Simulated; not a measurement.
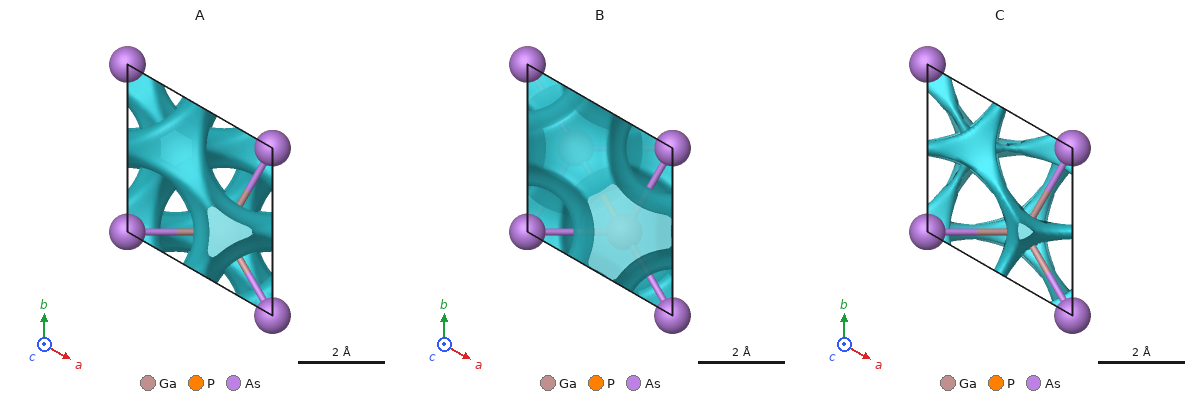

Three surfaces of the space that a probe's centre can reach in Ga₂AsP (R3m), computed for probe radii of 0.35, 0.70, 0.90 Å, in shuffled order. Pale faces close the region where the drawn box cuts it.

Hard-sphere model; covalent radii (Cordero): Ga 1.22 Å, P 1.07 Å, As 1.19 Å.

Source of the atomic positions: the geometry relaxed with the program, DFT, r2SCAN+rVV10, plane waves, PAW.

Space group R3m:H (No. 160). a = 3.917 Å, b = 3.917 Å, c = 19.196 Å, α = 90.00°, β = 90.00°, γ = 120.00°
```tsv
atom	site	symmetry	x	y	z
Ga	3a	3m	0.0000	0.0000	0.0024
Ga	3a	3m	0.3333	0.6667	0.1642
P	3a	3m	0.3333	0.6667	0.0416
As	3a	3m	0.6667	0.3333	0.2085
```

**Which panel belongs to which radius, and what does each show?**

B: 0.35 Å, a three-dimensional network, 39 % of the volume. A: 0.70 Å, a three-dimensional network, 14 % of the volume. C: 0.90 Å, a three-dimensional network, 4.5 % of the volume. The larger the probe, the smaller the space left to it.

Time and hardware: the r2SCAN+rVV10 relaxation behind this (4 atoms in its input) took 57 s of wall time on 2 threads of AMD EPYC 7R13 (Zen 3), with a peak memory of 0.84 GiB. The host was shared with other jobs. The program was a development build.
